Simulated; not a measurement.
Band-structure calculation of LaIr2Si2

System: LaIr2Si2 (5 atoms in the cell).
Method: DFT PBEsol, scalar-relativistic, plane waves, PAW, no spin polarisation.

The structure derives from an entry of the Crystallography Open Database. Figures and captions count atoms from 1; the log counts them from 0 in places.

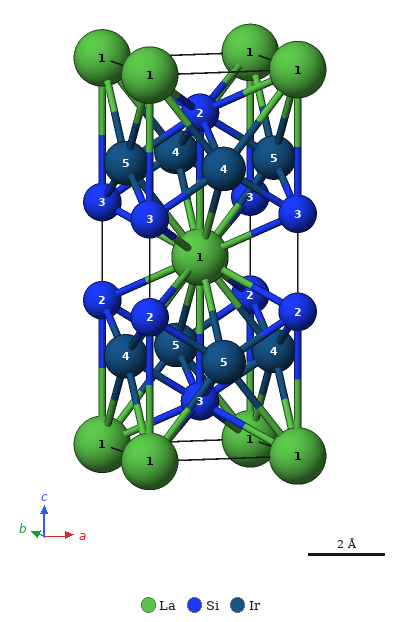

Fig. 1: The input geometry (ball-and-stick view of the cell 2 times as large as that of the calculation, set on its symmetry axes, seen slightly off an axis; atoms are numbered from 1 in the order of the input).

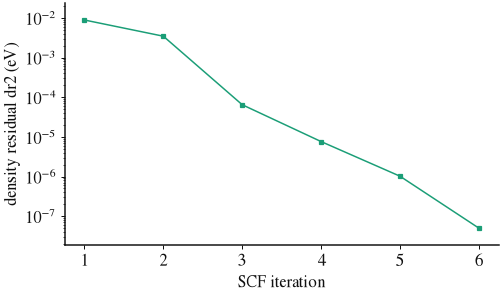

Fig. 2: Convergence of the self-consistent field: density residual dr2 against the SCF iteration. The residual falls at every step.

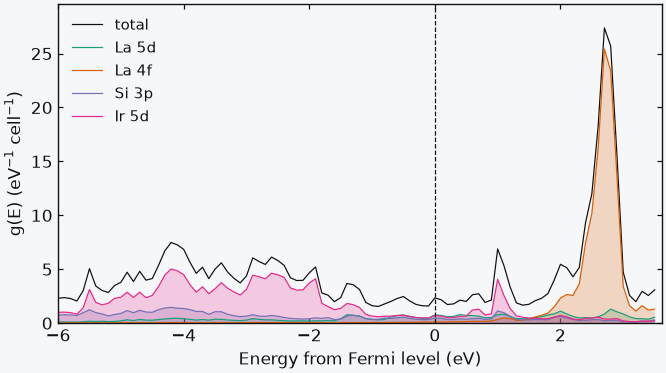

Fig. 3: Density of states (projected on Löwdin-orthogonalised atomic shells), with energies from the Fermi level. There are states at the Fermi level: a metal at this level of theory.

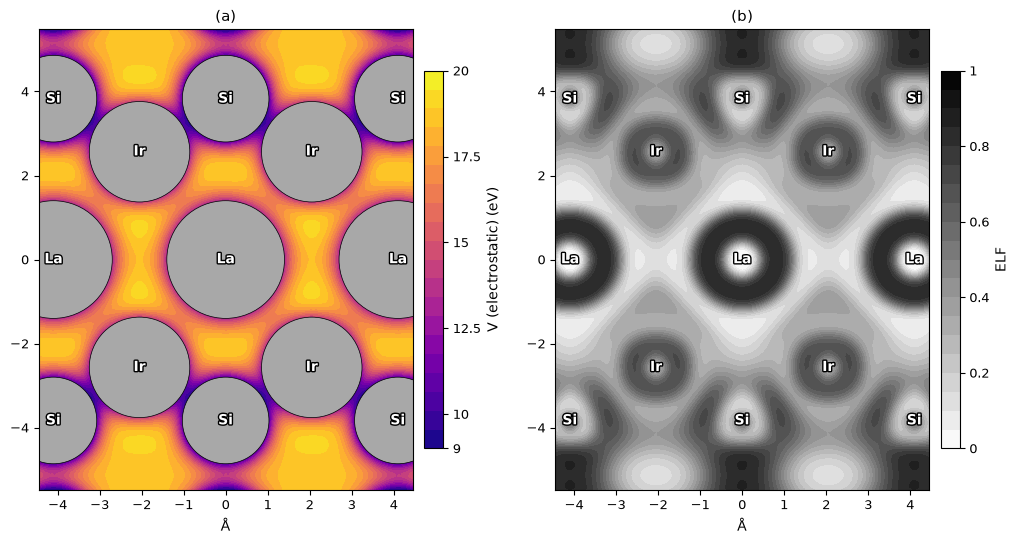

Fig. 4: (a) electrostatic potential (local pseudopotential plus Hartree) felt by an electron; (b) electron localisation function on the (010) plane of the conventional cell. Grey discs, where drawn, cover atomic cores. The section cuts through La, Si and Ir sites. Si–Ir (2.41 Å): the ELF is about 0.45 at the midpoint. La–Ir (3.28 Å): the ELF is about 0.20 at the midpoint; no shared electron pair. The strong features right at La and Ir lie inside the PAW spheres (semicore, d or f shells) and say nothing about bonding. Outside the cores the potential energy rises away from the atoms and is highest about 1.8 Å from the nearest atoms; outside the discs it spans about 10 eV, and its zero is arbitrary. The plotted fields are those of the smooth pseudo-waves, so they aren't physical inside the PAW spheres.

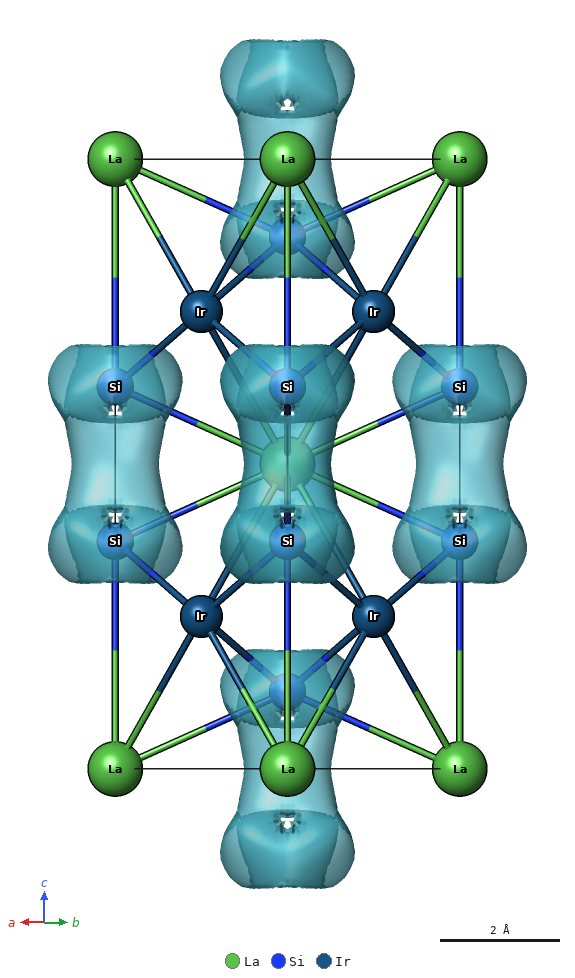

Fig. 5: Isosurface of the ELF at 0.6 (cyan), seen along [110]. Core shells and regions of very low density are left out. Sticks mark near contacts. The outline is the cell set on symmetry axes. Values along some short contacts: Si–Ir (2.41 Å): the ELF is about 0.45 at the midpoint. La–Si (3.18 Å): the ELF peaks at about 0.60 in the valence shell of Si, 1.0 Å from its nucleus, and drops to about 0.10 between the two atoms; a polar contact without a shared pair, in a metal.

The input and output of the run follow.

### The input
```yaml
crystal:
  lattice:
    - [-2.0492261189, 2.0492261189, 5.1313000716]
    - [2.0492261189, -2.0492261189, 5.1313000716]
    - [2.0492261189, 2.0492261189, -5.1313000716]
  atoms:
    - { symbol: La, position: [0.0, 0.0, 0.0] }
    - { symbol: Si, position: [0.3731040426, 0.3731040426, 0.0] }
    - { symbol: Si, position: [0.6268959574, 0.6268959574, 0.0] }
    - { symbol: Ir, position: [0.75, 0.25, 0.5] }
    - { symbol: Ir, position: [0.25, 0.75, 0.5] }
basis:
  ecutwfc: 420
kpoints:
  mp_grid: { grid: [12, 12, 12] }
  band_path:
    path:
      - [[0.0, 0.0, 0.0], [0.0, 0.0, 0.5], [0.25, 0.25, 0.25], [0.0, 0.5, 0.0], [0.0, 0.0, 0.0], [0.5, 0.5, -0.5], [0.28987172, 0.71012828, -0.28987172]]
      - [[-0.28987172, 0.28987172, 0.28987172], [0.0, 0.0, 0.0]]
      - [[0.0, 0.0, 0.5], [-0.07974344, 0.07974344, 0.5]]
      - [[0.5, 0.5, -0.07974344], [0.5, 0.5, -0.5]]
    npoints: 14
hamiltonian:
  xc: pbesol
scf:
  occupations: { method: gaussian, width: 0.1 }
  n_extra_bands: 12
output:
  forces: true
  stress: true
  eigenvalues: true
  populations: true
  dos: { projected: true, de: 0.02, nscf_kmesh: { grid: [18, 18, 18] } }
  bader: true
  write_density: true
  write_potential: true
  elf: true
  volumetric_format: npy
```

Launched with:
```bash
dft run input.yaml --threads 2 --pin off --max-ram 5120MiB --backend cpu --events-out ev --progress --plain --runs-dir out
```

### Log
```
La: projections on atomic orbitals take those of the free atom [Kr 4d10] 4f0 5s2 5p6 5d1 6s2, of charge +0.00 (hamiltonian.pseudopotentials.projection_atoms); the dataset's partial waves leave at most 1.9e-5 of an orbital's norm unspanned inside its sphere
scf.n_extra_bands = 12 over 27 filled bands (N_el = 53.0): the run solves 39 bands
Engine: dft, x86_64-unknown-linux-gnu
Pseudopotentials: kind: paw
Pseudopotential: La, paw, valence charge 11, recommended cutoff 420 eV (normal), La.paw
Pseudopotential: Si, paw, valence charge 4, recommended cutoff 420 eV (normal), Si.paw
Pseudopotential: Ir, paw, valence charge 17, recommended cutoff 420 eV (normal), Ir.paw
Functional definition: PBEsol
  exchange = pbesol_x
  correlation = pbesol_c
Crystal: 5 atoms, lattice volume = 86.192 Å³
Basis set: ecut = 420 eV, 1677 PW (Γ), exchange–correlation on 80×80×80 points (8 copies of the dense FFT grid, shifted against one another)
Bands: 39, of which v1, the nominal top of the filled ones, is band 27 counted from 1 (26 counted from 0)
Symmetry: 16 space group operations
Space group: I4/mmm (ITA 139), of the structure as read, at distance tolerance 4.4e-5 Å
k-points: 163 of 1728
Non-local potential: La, projectors of the file, l = 0: 3, l = 1: 2, l = 2: 2, l = 3: 3
Non-local potential: Si, projectors of the file, l = 0: 2, l = 1: 2, l = 2: 2
Non-local potential: Ir, projectors of the file, l = 0: 3, l = 1: 2, l = 2: 2, l = 3: 1
PAW form: soft (Blöchl's): semilocal exchange-correlation on the pseudo side does not see the compensation charge
PAW frozen core: La, regenerated for the run's functional, and the local potential with it (the file was generated under x = pbe(κ = 0.804, μ = 0.2195149727645171), c = pbe(β = 0.06672455060314922))
PAW frozen core: Si, regenerated for the run's functional, and the local potential with it (the file was generated under x = pbe(κ = 0.804, μ = 0.2195149727645171), c = pbe(β = 0.06672455060314922))
PAW frozen core: Ir, regenerated for the run's functional, and the local potential with it (the file was generated under x = pbe(κ = 0.804, μ = 0.2195149727645171), c = pbe(β = 0.06672455060314922))
PAW one-centre angular grid: La, 590 points (default); XC on 64 Gauss nodes
PAW one-centre angular grid: Si, 110 points (default); XC on 64 Gauss nodes
PAW one-centre angular grid: Ir, 590 points (default); XC on 64 Gauss nodes
Initial density: superposition of atomic densities (neutral atoms: chi_scale 0, normalization atom), corrected by the library's trained network
Initial wavefunctions: pseudopotential atomic-orbital guess
Functional: x = pbesol(κ = 0.804, μ = 0.12345679012345678), c = pbesol(β = 0.046)
SCF iter   1: F=—  HF=-31007.693829 eV  |F-HF|=—  |Δ(HF+E_count)|=         —  Δρ=3.14e-3  dr2=8.83e-3  ethr=1.77e-3  ⟨swp⟩=5.6  Hψ=25666  notcnv=0
preconditioner: auto → Kerker (q_TF=auto, 2.516 Å⁻¹)  [metal: Δε(μ)=0.006 eV  Ē_g=8.949 eV  σ=0.100 eV  W_gap=0.03  n_scr=32 (ndim 8)  ℏωp=23.7 eV  f_vac=0.000  D(μ)=1.93/eV (n_scr^D=10)]
SCF iter   2: F=—  HF=-31007.692462 eV  |F-HF|=—  |Δ(HF+E_count)|=   1.37e-3  Δρ=1.85e-3  dr2=3.45e-3  ethr=1.67e-5  ⟨swp⟩=2.0  Hψ=10138  notcnv=0
SCF iter   3: F=—  HF=-31007.691716 eV  |F-HF|=—  |Δ(HF+E_count)|=   7.46e-4  Δρ=2.51e-4  dr2=6.46e-5  ethr=6.51e-6  ⟨swp⟩=2.0  Hψ=8119  notcnv=0
SCF iter   4: F=—  HF=-31007.691698 eV  |F-HF|=—  |Δ(HF+E_count)|=   1.72e-5  Δρ=7.65e-5  dr2=7.61e-6  ethr=1.22e-7  ⟨swp⟩=2.0  Hψ=8420  notcnv=0
SCF iter   5: F=—  HF=-31007.691698 eV  |F-HF|=—  |Δ(HF+E_count)|=   5.15e-7  Δρ=2.46e-5  dr2=1.02e-6  ethr=1.44e-8  ⟨swp⟩=2.1  Hψ=8787  notcnv=0
SCF iter   6: F=-31007.691698 eV  HF=-31007.691698 eV  |F-HF|=3.54e-8  |Δ(HF+E_count)|=   1.14e-7  Δρ=4.53e-6  dr2=5.01e-8  ethr=1.89e-10  ⟨swp⟩=11.3  Hψ=43246  notcnv=0
SCF 1 converged in 6 iterations: F = -31007.691698 eV  dr2 = 5.01e-8
  greatest PAW one-centre occupation: 1.000 electrons in one spin orbital (limit 2), on the Ir atom at site 4 (counted from 0), in its partial waves of l = 0
NSCF: frozen V_eff on 130 k-points
NSCF: frozen V_eff on 480 k-points
SCF converged after 6 iterations
Free energy (F): -31007.691698 eV
Harris-Foulkes:  -31007.691698 eV  (|F-HF|=3.54e-8)
Internal energy: -31007.681873 eV  (E = F + TS)
E sigma→0 (E₀):  -31007.686785 eV
Entropy (-TS):   -0.009825 eV (-1.965 meV/atom)
Fermi energy:    16.517592 eV
--- Per-component energies (eV) ---
  E_band       = -370.348126
  E_kinetic    = 1530.062015
  E_local      = -4275.438510  (includes V_loc(G=0)·N_el)
  E_nonlocal   = 299.140358
  E_hartree    = 1731.715883
  E_xc         = -786.222988
  E_vxc        = -847.538015  (∫ρ·V_xc dr)
  E_paw        = -24504.668248  (= ΣΔE_a)
  E_vpaw       = -540.014231  (= ΣTr[D̂ρ^β])
  E_aug_tail   = 0.000137  (compensation charges beyond the density's cutoff)
  E_ewald      = -5003.033719
  E_core_change = 0.763200  (= ΣΔE_core)
  E_smearing   = -0.009825  (= −TS)
  E_closure    = 0.000000  (closes the sum)
  Σ components = -31007.691698   (vs F -31007.691698, Δ=0.00e0)
--- Forces (eV/Å), atoms counted from 1 ---
  atom   1  La     0.00000000     0.00000000     0.00000000
  atom   2  Si    -0.00000000    -0.00000000    -0.00192807
  atom   3  Si    -0.00000000     0.00000000     0.00192807
  atom   4  Ir     0.00000000     0.00000000     0.00000000
  atom   5  Ir     0.00000000     0.00000000     0.00000000
  max |Σ_I F_I| component: 1.39e-17 eV/Å
--- Stress (GPa, compression-positive) ---
       -0.001939       0.000000       0.000000
        0.000000      -0.001939       0.000000
        0.000000       0.000000      -0.003352
  P = ⅓ Tr σ = -0.0024 GPa (-0.024 kbar)
--- Band table (eV; the first three rows and the last of 163) ---
  k-point 0: bands = ["-75.9055", "-75.8876", "-32.9493", "-32.9493", "-32.7512", "-32.7512", "-32.6822", "-32.6382", "-15.5514", "0.5230", "0.7134", "0.7134", "5.0972", "7.9084", "9.6613", "11.0586", "11.4653", "11.4653", "13.5640", "13.6487", "13.6487", "13.8836", "14.4464", "15.2682", "15.2682", "15.3050", "15.7211", "17.0383", "18.0222", "18.0222", "19.0540", "19.1006", "19.2104", "19.3884", "19.3884", "19.6711", "20.6439", "20.6439", "20.7223"]
  k-point 1: bands = ["-75.9049", "-75.8882", "-32.9510", "-32.9349", "-32.7664", "-32.7499", "-32.6807", "-32.6397", "-15.5474", "0.5302", "0.6584", "0.6877", "5.2803", "7.9615", "9.8107", "11.0255", "11.4534", "11.5705", "12.9841", "13.1822", "13.9855", "14.1893", "14.4325", "15.0063", "15.1313", "15.2788", "15.7514", "17.1780", "17.5408", "18.1715", "19.0709", "19.1252", "19.2264", "19.3643", "19.3847", "19.4715", "20.5398", "20.7363", "21.2072"]
  k-point 2: bands = ["-75.9032", "-75.8898", "-32.9556", "-32.8956", "-32.8077", "-32.7465", "-32.6765", "-32.6436", "-15.5364", "0.5333", "0.5493", "0.6184", "5.7641", "8.1017", "10.0538", "10.9216", "11.6449", "11.8710", "12.2403", "12.5084", "13.9506", "14.2956", "14.4246", "14.5803", "14.7133", "15.4096", "15.8592", "16.9126", "17.3865", "18.5017", "19.0983", "19.1958", "19.2488", "19.3004", "19.3443", "19.3555", "20.7182", "21.0308", "21.5051"]
  k-point 162: bands = ["-75.9055", "-75.8876", "-32.9493", "-32.9493", "-32.7512", "-32.7512", "-32.6825", "-32.6382", "-15.5461", "0.3129", "0.7312", "0.7312", "6.3424", "6.7194", "10.1790", "11.0840", "11.1243", "11.1243", "12.2002", "12.8433", "13.3770", "13.3770", "15.3963", "16.1704", "16.2250", "16.2250", "17.0381", "18.1193", "18.5992", "18.8052", "18.8326", "18.8326", "19.1679", "19.1920", "19.6159", "19.6159", "20.3047", "20.5745", "20.5745"]
--- Löwdin populations: 5 sites ---
  site symbol       q [e]
     0     La     11.0588
     1     Si      4.1025
     2     Si      4.1025
     3     Ir     16.6261
     4     Ir     16.6261
  spilling = 0.009132 (of n_electrons = 53.000000)
--- Bader charges: 5 sites ---
  site symbol  charge [e]  shift [e]
     0     La      1.4478     0.0000
     1     Si      0.6405     0.0180
     2     Si      0.6404     0.0180
     3     Ir     -1.3644     0.0180
     4     Ir     -1.3644     0.0180
  estimated error of the sums over rays = 1.1e-3 e
```

### File bader_charges.tsv
```
# site	symbol	x_ang	y_ang	z_ang	partial_charge_e	electrons	volume_ang3	relative_density_drop	shared_charge_e	partial_wave_shift_e
# quadrature_error_electrons = 1.1e-3
0	La	0.0000	0.0000	0.0000	1.44784	55.55216	19.75	-	1.44784	0.00000
1	Si	0.0000	0.0000	3.8290	0.64046	13.35954	12.47	-	0.64046	0.01801
2	Si	0.0000	0.0000	6.4336	0.64045	13.35955	12.47	-	0.64045	0.01801
3	Ir	0.0000	2.0492	2.5657	-1.36436	78.36436	20.75	-	-1.36436	0.01801
4	Ir	2.0492	0.0000	2.5657	-1.36440	78.36440	20.75	-	-1.36440	0.01801
```

### Results in brief

- outcome: converged
- space group (tolerance 0.01 Å): I4/mmm (139)
- electrons treated: 53
- free energy: −31007.6917 eV
- Fermi energy: 16.518 eV
- gap on the k-point mesh: none (metallic)
- pressure: 0.00 GPa
- largest force (length of the vector): 0.002 eV/Å
- hardware: 2 threads of Intel Xeon @ 2.50GHz (Skylake/Cascade Lake), 189 GiB of memory available, shared host
- wall time: 5 min (CPU time 7 min)
- peak memory: 1.1 GiB

### Notes

Spin–orbit coupling is left out, which matters for Ir.
